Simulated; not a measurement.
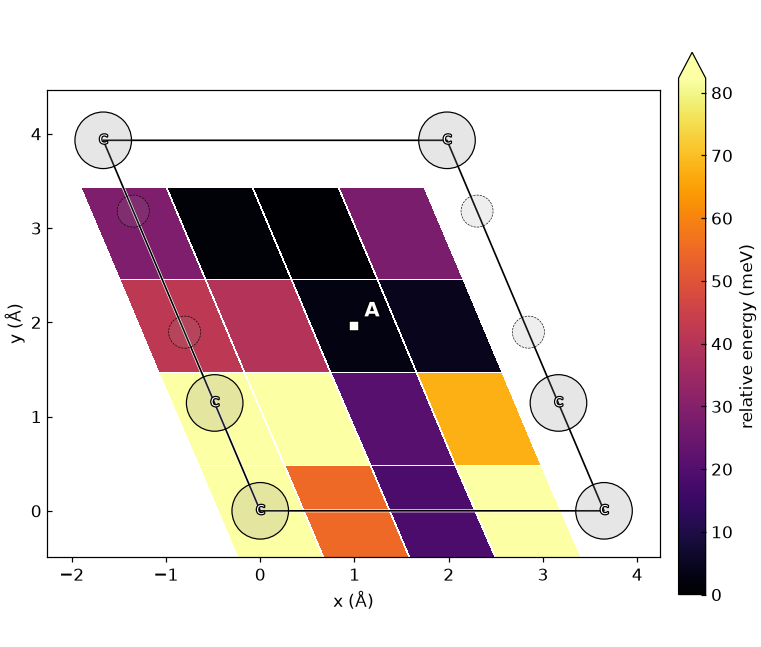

CO on a C(110) slab cut from the R-3m phase, its upper half relaxed before the scan (10 atoms of substrate and one adsorbate in a 1 × 1 cell). CO (O end down) is moved over the surface cell at a fixed height above a rigid substrate; the origin of the map has the adsorbate above C9; the height is held at 2.70 Å. Places are given modulo a cell vector. The map is drawn in real space over the plane of the surface. The scan uses a 4 × 4 grid. Energies: meV, counted from the lowest grid point. With one adsorbate in each 1 × 1 cell, its nearest image is 3.6 Å away, so neighbouring adsorbates interact. At a fixed height the lowest place need not be the adsorption site. Computed with DFT PBE+D3(BJ), scalar-relativistic, plane waves, PAW. Settings: cutoff 420 eV, k-mesh 8×7×1, gaussian smearing 0.05 eV, no spin polarisation.

The picture shows one coloured cell a grid point, labelled circles for the atoms of the top layer and small ones for the second layer, the outline of one cell of the plane, one colour for all values above the top of the scale, the point A.

Question: Is A at rest? If not, where is it pushed?

Answer: A, at (2/4, 2/4) of the cell vectors, is not a stationary point. The computed force is 0.041 eV/Å in the plane, pointing up and right in the picture (components 0.028 and 0.030 eV/Å).

PAW datasets: the set soft_1.

Run time: the run behind this (12 atoms in its input) took 10 min of wall time on one thread of Arm Neoverse V2. The command was `dft run input.yaml --threads 1 --pin off --max-ram 3072MiB --backend cpu --events-out ev --progress --plain --runs-dir out`. The host was shared, so the time is rough. The program was a development build.
